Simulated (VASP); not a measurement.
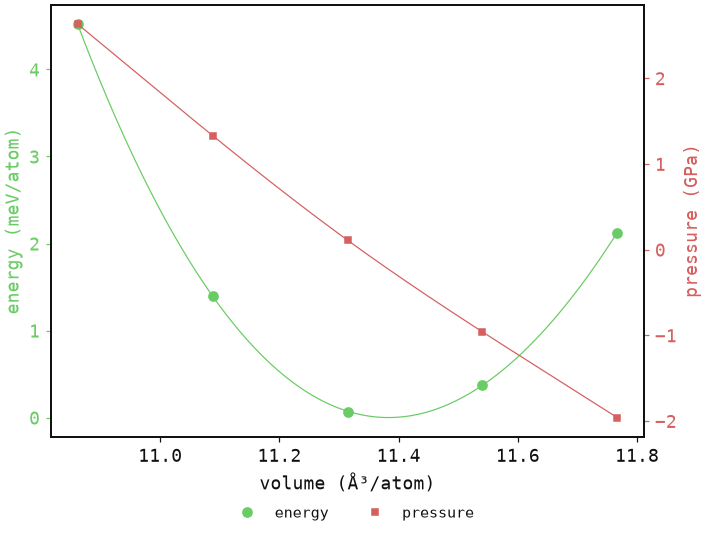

Plotted: energy and pressure against volume for Li₃ClO, space group Pm-3m (No. 221).

Cell as given: a = 3.839 Å, b = 3.839 Å, c = 3.839 Å, α = 90.00°, β = 90.00°, γ = 90.00°; 5 atoms.

Method: plane-wave DFT, no spin polarisation; energies at scaled volumes of the given cell, shape and fractions fixed, counted from the fit's minimum, third-order Birch-Murnaghan fit (VASP 6.6.1). Level: PBEsol.

- k mesh: 6×6×6
- occupations: Gaussian
- smearing width: 0.02 eV
- potentials: VASP PAW PBE potentials, recommended
- wave cutoff: 520 eV

Give the values behind the plot as a table.

```csv
volume (Å³/atom),energy (meV/atom),pressure (GPa)
10.86,4.52,2.63
11.09,1.40,1.33
11.31,0.06,0.11
11.54,0.38,-0.96
11.77,2.12,-1.96
```

Time and hardware: 6 timed runs behind this (PBEsol equation of state; inputs of 5 atoms) took 13 to 78 s of wall time each (median 17 s), on 2 MPI ranks of Intel Xeon Platinum 8259CL (Skylake/Cascade Lake). The hosts were shared with other jobs.
